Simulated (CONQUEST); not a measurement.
**A series of single points on SrB6**

System: SrB6 (Pm-3m, 7 atoms in the cell).
Method: Kohn-Sham DFT of a periodic cell, PBE, PseudoDojo NC PBE, no spin polarisation (CONQUEST 1.3).

The 7 runs differ only in the geometry, by an even scaling of the cell at fixed fractional positions. The structure derives from an entry of the Crystallography Open Database.

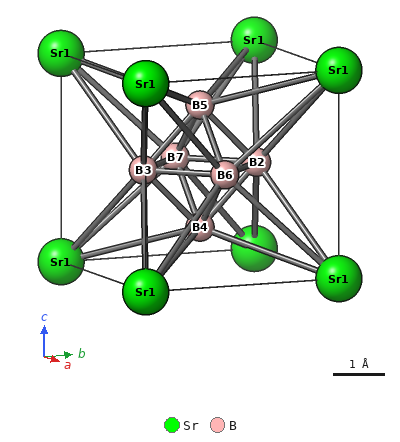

Figure 1. The structure of run 4 (ball-and-stick view of the cell of the calculation, seen slightly off an axis; atoms are numbered from 1 in the order of the input).

**Input of run 4**
```
IO.Title SrB6
IO.Coordinates coords.dat
IO.FractionalAtomicCoords T
IO.Iprint 2
IO.Iprint_init 1
General.NumberOfSpecies 2
General.PseudopotentialType hamann
AtomMove.TypeOfRun static
AtomMove.FullStress T
Grid.PointsAlongX 40
Grid.PointsAlongY 40
Grid.PointsAlongZ 40
DM.SolutionMethod diagon
Diag.MPMesh T
Diag.GammaCentred T
Diag.MPMeshX 6
Diag.MPMeshY 6
Diag.MPMeshZ 6
Diag.kT 0.00183747
minE.SCTolerance 1e-6
SC.MaxIters 100
IO.AtomChargeOutput T
%block ChemicalSpeciesLabel
1 87.620 Sr
2 10.810 B
%endblock
```

Command:
```bash
OMP_NUM_THREADS=1 Conquest
```

Lattice vectors (Å) and fractional positions of run 4:
```
   4.190000    0.000000    0.000000
   0.000000    4.190000    0.000000
   0.000000    0.000000    4.190000
Sr  0.000000  0.000000  0.000000
B   0.500000  0.793000  0.500000
B   0.500000  0.207000  0.500000
B   0.500000  0.500000  0.207000
B   0.500000  0.500000  0.793000
B   0.793000  0.500000  0.500000
B   0.207000  0.500000  0.500000
```

Run 2 has the same physical settings and fractional positions; its lattice vectors (Å) are:
```
   4.133371    0.000000    0.000000
   0.000000    4.133371    0.000000
   0.000000    0.000000    4.133371
```

**Results, with one run withheld**

| run | volume per atom (Å³) | free energy per atom, from the lowest run given (meV) | pressure (GPa) | gap on the mesh (eV) |
| --- | --- | --- | --- | --- |
| 1 | 9.878 | 37.69 | 14.87 | 0.00 |
| 2 | 10.088 | ? | ? | ? |
| 3 | 10.298 | 9.69 | 7.02 | 0.07 |
| 4 | 10.509 | 2.80 | 3.79 | 0.11 |
| 5 | 10.719 | 0.00 | 0.50 | 0.14 |
| 6 | 10.929 | 1.28 | −2.51 | 0.17 |
| 7 | 11.139 | 6.15 | −4.79 | 0.20 |

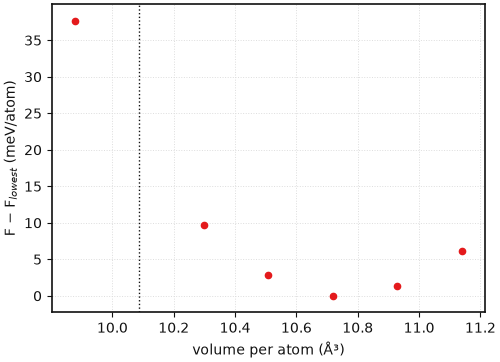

Figure 2. Free energy per atom of the runs given; the dotted line marks run 2.

Estimate the energy of run 2 from the others.

A cubic polynomial in V^(−2/3) (the Birch–Murnaghan form), fitted to the 6 runs given, misses them by at most 0.06 meV per atom. With x = V^(−2/3) − 0.20769 Å⁻², it reads F = 1.617 + 1323.6 x + 2.6597e+05 x² − 7.6432e+05 x³ (meV per atom). At run 2 it gives 21.24 meV per atom, and the run itself gives 21.13. The slope of the fit gives a pressure −dF/dV of 10.62 GPa there, and the run prints 10.47 GPa. The two needn't agree exactly: the fit is approximate, and the printed stress carries an error of its own. The fit has its minimum at 10.756 Å³ per atom, where V d²F/dV² gives 151 GPa. Cell shape and fractional positions are held, so this is the stiffness under even scaling; the relaxed bulk modulus wasn't computed. The gap on the mesh goes, without turning, from 0.00 eV in run 1 to 0.20 eV in run 7; run 2 has 0.04 eV. These are gaps of this functional on this mesh, which can miss the band edges; they aren't the measured gap.

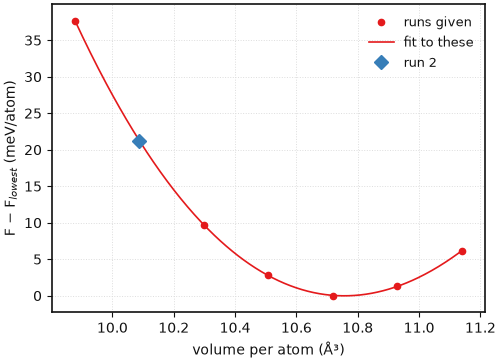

Figure 3. The fit and the withheld run.

**Some lines of the output (run 2)**
```
[...]
          DFT Total Energy                 :       -51.951236070331070 Ha
          Free Energy (E-TS)               :       -51.955085067835448 Ha
          DFT Total Energy                 :       -51.954596723236591 Ha
          Free Energy (E-TS)               :       -51.954887720788633 Ha
          DFT Total Energy                 :       -51.954761361578221 Ha
          Free Energy (E-TS)               :       -51.954882129864146 Ha
          DFT Total Energy                 :       -51.954777617215655 Ha
          Free Energy (E-TS)               :       -51.954875862536674 Ha
          DFT Total Energy                 :       -51.954782589579771 Ha
          Free Energy (E-TS)               :       -51.954875876743152 Ha
          DFT Total Energy                 :       -51.954783138290210 Ha
      | Free Energy as E-TS      =       -51.954875876743152 Ha
      |* DFT total energy        =       -51.954783138290210 Ha
    force: Average pressure:     10.47453207 GPa
```

Notes: With a small basis of atomic orbitals these values can differ much from converged plane-wave results.

Timing: 7 timed runs behind this (PBE equation of state) needed 4 to 4.8 min of wall time each (median 4.1 min), on one thread of Intel Xeon Platinum 8375C (Ice Lake). The hosts were shared, so the times are rough.
